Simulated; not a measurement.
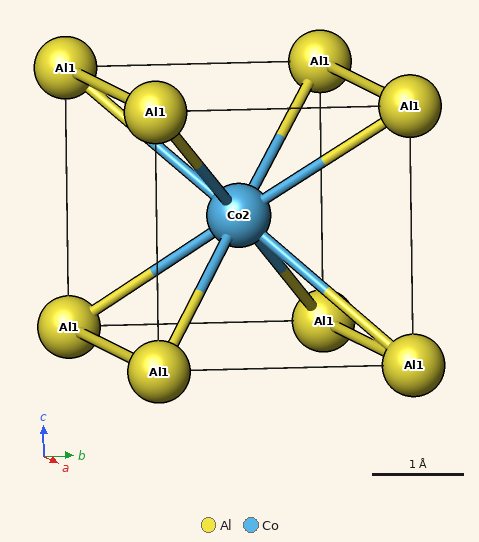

Fig. 1: The structure (ball-and-stick view of the cell of the calculation, seen slightly off an axis; atoms are numbered from 1 in the order of the input).

## AlCo: a changed input and its effect

System: AlCo (2 atoms in the cell).
Method of run A: DFT, PBE, plane waves, PAW, Ueff = 4 eV on Co d, no spin polarisation.

The structure derives from a Materials Project entry. Text and figures count atoms from 1; the logs count them from 0 in places.

### Input, run A
```yaml
crystal:
  lattice:
    - [2.6287947045, 0.0387172053, -0.048424388]
    - [0.0387172053, 3.0139400589, -0.0744867673]
    - [-0.048424388, -0.0744867673, 2.9129724468]
  atoms:
    - { symbol: Al, position: [-0.0002738765, 0.0015243397, -0.002423461] }
    - { symbol: Co, position: [0.5002738765, 0.4984756603, 0.502423461] }
basis:
  ecutwfc: 420
kpoints:
  mp_grid: { grid: [12, 12, 12] }
hamiltonian:
  xc: pbe
  hubbard: { sites: [{ species: Co, l: d, u_eff: 4.0 }], double_counting: fll }
scf:
  occupations: { method: gaussian, width: 0.15 }
  n_extra_bands: 32
output:
  forces: true
  eigenvalues: true
  stress: true
```

Command:
```bash
dft run input.yaml --threads 1 --pin off --max-ram 2560MiB --backend cpu --events-out ev --progress --plain --runs-dir out
```

Hardware: 1 thread of AMD EPYC (Zen 5), 32 GiB of memory available, shared host.

### Output, shortened to warnings, some set-up lines, iterations and results (run A)
```
Basis set: ecut = 420 eV, 445 PW (Γ), exchange–correlation on 36×48×40 points (8 copies of the dense FFT grid, shifted against one another)
Symmetry: 1 space group operations
k-points: 868 of 1728 (time reversal used)
Initial density: superposition of atomic densities (chi_scale 0.1, normalization cell, long waves kept (reshape's long-wave potential 0.00 eV rms))
[...]
SCF iter   1: F=—  HF=-5661.970293 eV  |F-HF|=—  |Δ(HF+E_count)|=         —  Δρ=1.30e-1  dr2=3.67e0  ethr=3.10e-3  ⟨swp⟩=4.6  Hψ=142840  notcnv=0  defer=15738
SCF iter   2: F=—  HF=-5662.164250 eV  |F-HF|=—  |Δ(HF+E_count)|=   1.94e-1  Δρ=1.41e-1  dr2=2.14e0  ethr=3.10e-3  ⟨swp⟩=2.1  Hψ=57828  notcnv=0  defer=22088
SCF iter   3: F=—  HF=-5661.776841 eV  |F-HF|=—  |Δ(HF+E_count)|=   3.87e-1  Δρ=2.85e-2  dr2=2.22e-1  ethr=3.10e-3  ⟨swp⟩=2.4  Hψ=51847  notcnv=0  defer=22058
SCF iter   4: F=—  HF=-5661.778751 eV  |F-HF|=—  |Δ(HF+E_count)|=   1.91e-3  Δρ=1.25e-2  dr2=1.78e-2  ethr=1.11e-3  ⟨swp⟩=1.7  Hψ=27938  notcnv=0  defer=22046
SCF iter   5: F=—  HF=-5661.783405 eV  |F-HF|=—  |Δ(HF+E_count)|=   4.65e-3  Δρ=4.12e-3  dr2=1.48e-3  ethr=8.89e-5  ⟨swp⟩=1.0  Hψ=33708  notcnv=0  defer=22025
SCF iter   6: F=—  HF=-5661.783145 eV  |F-HF|=—  |Δ(HF+E_count)|=   2.60e-4  Δρ=1.65e-3  dr2=5.08e-4  ethr=7.38e-6  ⟨swp⟩=2.1  Hψ=23217  notcnv=0  defer=22025
SCF iter   7: F=—  HF=-5661.783104 eV  |F-HF|=—  |Δ(HF+E_count)|=   4.10e-5  Δρ=1.59e-4  dr2=4.92e-6  ethr=2.54e-6  ⟨swp⟩=1.0  Hψ=14391  notcnv=0  defer=22025
SCF iter   8: F=—  HF=-5661.783114 eV  |F-HF|=—  |Δ(HF+E_count)|=   1.06e-5  Δρ=6.49e-5  dr2=4.68e-7  ethr=2.46e-8  ⟨swp⟩=2.2  Hψ=19375  notcnv=0  defer=22025
SCF iter   9: F=—  HF=-5661.783115 eV  |F-HF|=—  |Δ(HF+E_count)|=   2.06e-7  Δρ=3.82e-5  dr2=2.50e-7  ethr=5.00e-10  ⟨swp⟩=12.4  Hψ=243087  notcnv=0
SCF iter  10: F=-5661.783115 eV  HF=-5661.783115 eV  |F-HF|=6.31e-10  |Δ(HF+E_count)|=   7.04e-9  Δρ=7.66e-6  dr2=6.08e-9  ethr=5.00e-10  ⟨swp⟩=3.0  Hψ=70851  notcnv=0
SCF 1 converged in 10 iterations: F = -5661.783115 eV  dr2 = 6.08e-9
SCF converged after 10 iterations
Free energy (F): -5661.783115 eV
Harris-Foulkes:  -5661.783115 eV  (|F-HF|=6.31e-10)
Internal energy: -5661.771846 eV  (E = F + TS)
E sigma→0 (E₀):  -5661.777480 eV
Entropy (-TS):   -0.011268 eV (-5.634 meV/atom)
Fermi energy:    14.178651 eV
--- Per-component energies (eV) ---
  E_band       = -282.427688
  E_kinetic    = 484.775345
  E_local      = -3698.511189  (includes V_loc(G=0)·N_el)
  E_nonlocal   = 471.127132
  E_hartree    = 1605.309693
  E_xc         = -200.609718
  E_vxc        = -236.644870  (∫ρ·V_xc dr)
  E_hubbard    = 2.788431  (on-site DFT+U / exact-exchange correction)
  E_vhub       = -10.816637  (the Hubbard potential's part of the band-sum identity)
  E_paw        = -1988.491184  (= ΣΔE_a)
  E_vpaw       = -502.979539  (= ΣTr[D̂ρ^β])
  E_aug_tail   = 0.000072  (compensation charges beyond the density's cutoff)
  E_ewald      = -2338.160427
  E_smearing   = -0.011268  (= −TS)
  E_closure    = 0.000000  (closes the sum)
  Σ components = -5661.783115   (vs F -5661.783115, Δ=0.00e0)
--- Forces (eV/Å), atoms counted from 1 ---
  atom   1  Al     0.02514018    -0.04258314     0.07886346
  atom   2  Co    -0.02514130     0.04259308    -0.07889321
  max |Σ_I F_I| component: 2.98e-5 eV/Å
--- Stress (GPa, compression-positive) ---
       21.157264      -2.800121       3.710411
       -2.800123      -9.086009       6.674538
        3.710411       6.674534      -8.568506
  P = ⅓ Tr σ = 1.1676 GPa (11.676 kbar)
Occupation matrices written to [file]
```

For run B the input was changed thus:
```diff
-  hubbard: { sites: [{ species: Co, l: d, u_eff: 4.0 }], double_counting: fll }
-  n_extra_bands: 32
```

Predict how the results change.

The total energies belong to different models, so their difference says nothing on which is more stable or more accurate. The pressure goes from 1.17 to 3.96 GPa. The SCF takes 6 iterations against 10. On the same kind of shared host run B took about 0.23 times as long. The two runs start from different initial densities, which also moves the count.

### Output, shortened to warnings, some set-up lines, iterations and results (run B)
```
Basis set: ecut = 420 eV, 445 PW (Γ), exchange–correlation on 36×48×40 points (8 copies of the dense FFT grid, shifted against one another)
Symmetry: 1 space group operations
k-points: 868 of 1728 (time reversal used)
Initial density: superposition of atomic densities (neutral atoms: chi_scale 0, normalization atom), corrected by the library's trained network
[...]
SCF iter   1: F=—  HF=-5664.658667 eV  |F-HF|=—  |Δ(HF+E_count)|=         —  Δρ=1.27e-2  dr2=2.37e-2  ethr=1.77e-3  ⟨swp⟩=4.1  Hψ=55763  notcnv=0
SCF iter   2: F=—  HF=-5664.656672 eV  |F-HF|=—  |Δ(HF+E_count)|=   1.99e-3  Δρ=6.51e-3  dr2=7.37e-3  ethr=1.18e-4  ⟨swp⟩=1.0  Hψ=19096  notcnv=0
SCF iter   3: F=—  HF=-5664.655782 eV  |F-HF|=—  |Δ(HF+E_count)|=   8.90e-4  Δρ=7.88e-4  dr2=1.10e-4  ethr=3.68e-5  ⟨swp⟩=1.0  Hψ=12172  notcnv=0
SCF iter   4: F=—  HF=-5664.655781 eV  |F-HF|=—  |Δ(HF+E_count)|=   1.34e-6  Δρ=1.89e-4  dr2=1.97e-6  ethr=5.49e-7  ⟨swp⟩=2.3  Hψ=15581  notcnv=0
SCF iter   5: F=—  HF=-5664.655718 eV  |F-HF|=—  |Δ(HF+E_count)|=   6.22e-5  Δρ=3.92e-5  dr2=1.05e-7  ethr=9.83e-9  ⟨swp⟩=2.5  Hψ=19140  notcnv=0
SCF iter   6: F=-5664.655718 eV  HF=-5664.655718 eV  |F-HF|=2.10e-9  |Δ(HF+E_count)|=   4.42e-8  Δρ=7.20e-6  dr2=3.28e-9  ethr=5.00e-10  ⟨swp⟩=4.4  Hψ=43731  notcnv=0
SCF 1 converged in 6 iterations: F = -5664.655718 eV  dr2 = 3.28e-9
SCF converged after 6 iterations
Free energy (F): -5664.655718 eV
Harris-Foulkes:  -5664.655718 eV  (|F-HF|=2.10e-9)
Internal energy: -5664.642711 eV  (E = F + TS)
E sigma→0 (E₀):  -5664.649215 eV
Entropy (-TS):   -0.013007 eV (-6.504 meV/atom)
Fermi energy:    14.400668 eV
--- Per-component energies (eV) ---
  E_band       = -282.188257
  E_kinetic    = 483.902700
  E_local      = -3683.429324  (includes V_loc(G=0)·N_el)
  E_nonlocal   = 466.818572
  E_hartree    = 1592.601815
  E_xc         = -200.902832
  E_vxc        = -237.015027  (∫ρ·V_xc dr)
  E_paw        = -1985.473287  (= ΣΔE_a)
  E_vpaw       = -497.672182  (= ΣTr[D̂ρ^β])
  E_aug_tail   = 0.000071  (compensation charges beyond the density's cutoff)
  E_ewald      = -2338.160427
  E_smearing   = -0.013007  (= −TS)
  E_closure    = 0.000000  (closes the sum)
  Σ components = -5664.655718   (vs F -5664.655718, Δ=0.00e0)
--- Forces (eV/Å), atoms counted from 1 ---
  atom   1  Al     0.02600442    -0.04742001     0.08562326
  atom   2  Co    -0.02600462     0.04742000    -0.08562412
  max |Σ_I F_I| component: 8.67e-7 eV/Å
--- Stress (GPa, compression-positive) ---
       21.518972      -2.962759       3.863708
       -2.962759      -4.458415       7.063913
        3.863711       7.063917      -5.170814
  P = ⅓ Tr σ = 3.9632 GPa (39.632 kbar)
```

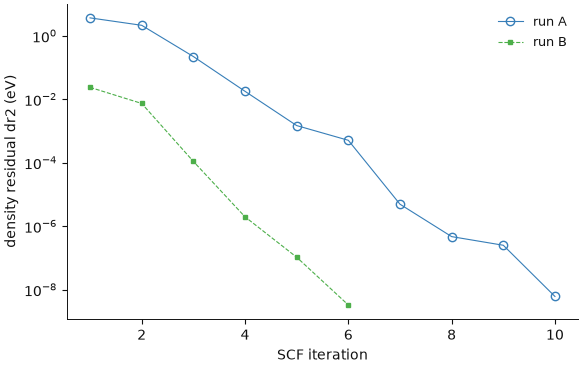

Fig. 2: Convergence of the two runs: density residual dr2 against the SCF iteration. Run A takes 10 iterations in all, and run B takes 6.

### The two runs side by side

| quantity | run A | run B |
| --- | --- | --- |
| outcome | converged | converged |
| free energy per atom (eV) | −2830.8916 | −2832.3279 |
| energy per atom, smearing taken to zero (eV) | −2830.8887 | −2832.3246 |
| gap on the mesh (eV) | 0.00 | 0.00 |
| pressure (GPa) | 1.17 | 3.96 |
| largest force (eV/Å) | 0.093 | 0.101 |
| SCF iterations | 10 | 6 |
| irreducible k-points | 868 | 868 |
| plane waves at Γ | 445 | 445 |
| wall time (shared host) | 41 s | 9.4 s |

For both runs: The run has no spin polarisation, so a magnetic state may lie lower.
